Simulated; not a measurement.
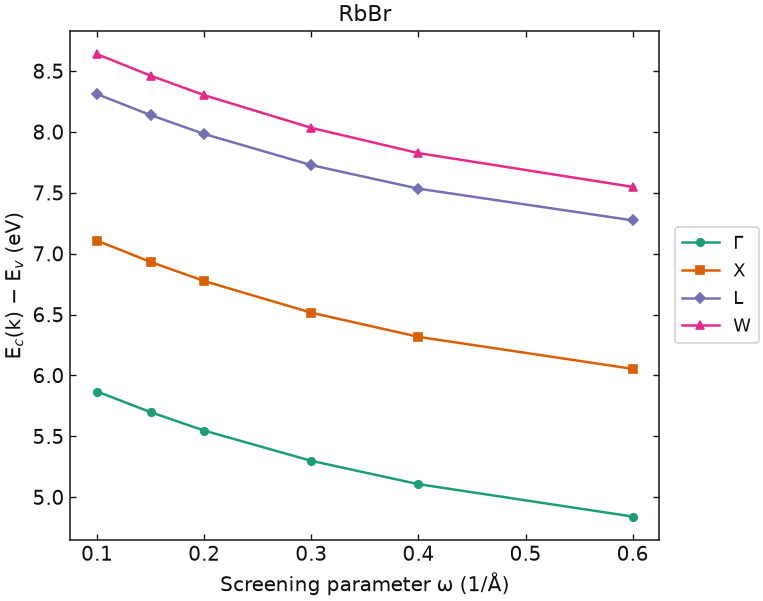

Lowest conduction level at each named k point, counted from the valence-band top at Γ.

System: rocksalt RbBr, space group Fm-3m (No. 225), 2 atoms in the primitive cell; cubic a = 6.854 Å. The screening parameter of a hybrid of HSE form with 25 % short-range exact exchange is varied; a larger ω cuts the exact exchange off at shorter range. Computed with an electronic-structure code: PAW data sets made for the crystal, no spin polarisation, no spin-orbit coupling, 4×4×4 k mesh, Fermi-Dirac smearing of 0.05 eV.

Q: How does each level move from ω = 0.1 Å⁻¹ to ω = 0.6 Å⁻¹?

A: Γ falls by 1.03 eV, X falls by 1.06 eV, L falls by 1.04 eV and W falls by 1.09 eV.

Q: Which of these conduction levels is lowest, and does that change?

A: The lowest is the one at Γ, over the whole range, so among these points the gap stays direct.

The values:
```
   screening  Γ (eV)  X (eV)  L (eV)  W (eV)
 ω = 0.1 Å⁻¹    5.87    7.11    8.31    8.64
ω = 0.15 Å⁻¹    5.70    6.93    8.14    8.46
 ω = 0.2 Å⁻¹    5.55    6.78    7.98    8.30
 ω = 0.3 Å⁻¹    5.30    6.52    7.73    8.03
 ω = 0.4 Å⁻¹    5.11    6.32    7.53    7.83
 ω = 0.6 Å⁻¹    4.84    6.05    7.27    7.55
```

Spin-orbit coupling is left out, which matters for Br.

Timing: 5 timed runs behind this (inputs of 2 atoms) took 15 to 17 s of wall time each (median 17 s), on one thread of Arm Neoverse V2. Launch command: `dft run input.yaml --threads 1 --pin off --max-ram 3072MiB --backend cpu --events-out ev --progress --plain --runs-dir out`. The hosts were shared, and the program was a development build.
